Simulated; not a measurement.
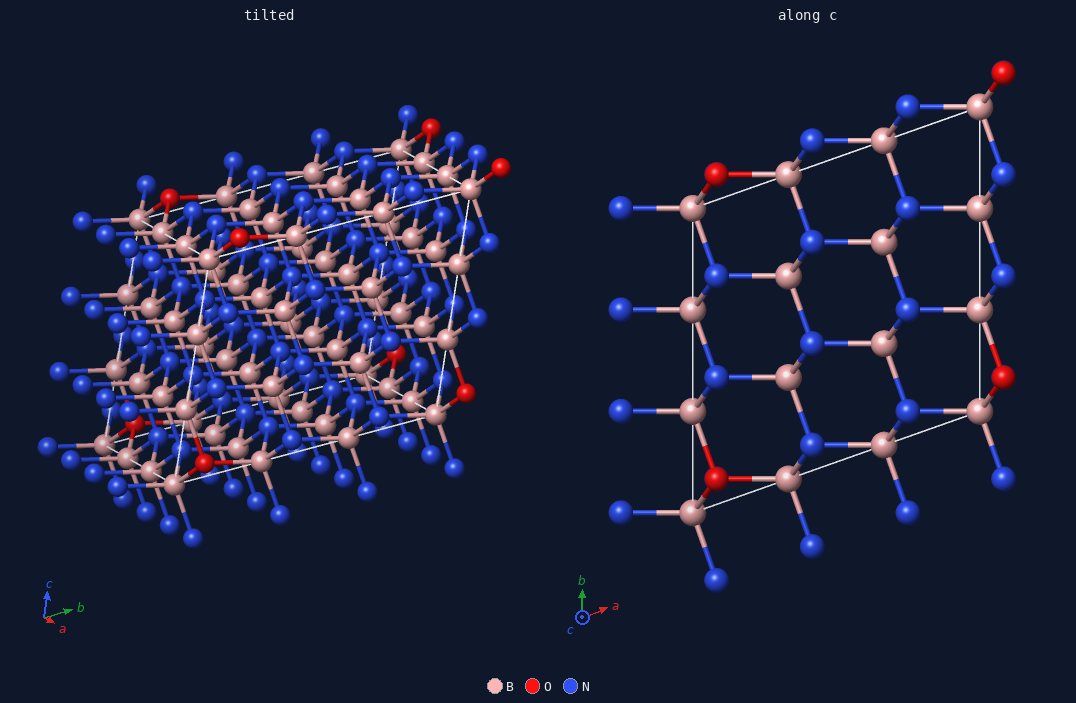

The crystal in a ball-and-stick representation, seen slightly off an axis and along the c axis. Thin lines show the simulation cell, with boundary atoms drawn in all their periodic places. Some neighbours outside the box are added.

Bonds shown: B–N up to 1.80 Å, B–O up to 1.74 Å (cut-off distances).

The composition is B27N26O.

> Describe the environment of the O atoms.

Four B in a tetrahedral arrangement.

> Give the coordination environment of N.

Four B in a tetrahedral arrangement.

> Is the bonded network molecular, chain-like, layered or three-dimensional?

The bonds build a three-dimensional framework.

Origin of the cell: a structure as deposited in the Crystallography Open Database, repeated into a supercell with a point defect put in. Earlier steps of the study may have refined or changed the cell and positions. An electronic-structure calculation with the program was run on it.

At this level of theory the cell isn't at rest (compressed, at 5 GPa and force components up to 1.8 eV/Å), so its distances can differ from those at equilibrium, the more so the softer the solid.

The run behind this (54 atoms in its input) needed 45 s of wall time on one thread of Arm Neoverse V1, with a peak memory of 0.68 GiB. The command was `dft run input.yaml --threads 1 --pin off --max-ram 3072MiB --backend cpu --events-out ev --progress --plain --runs-dir out`. The host was shared, and the program was a development build.
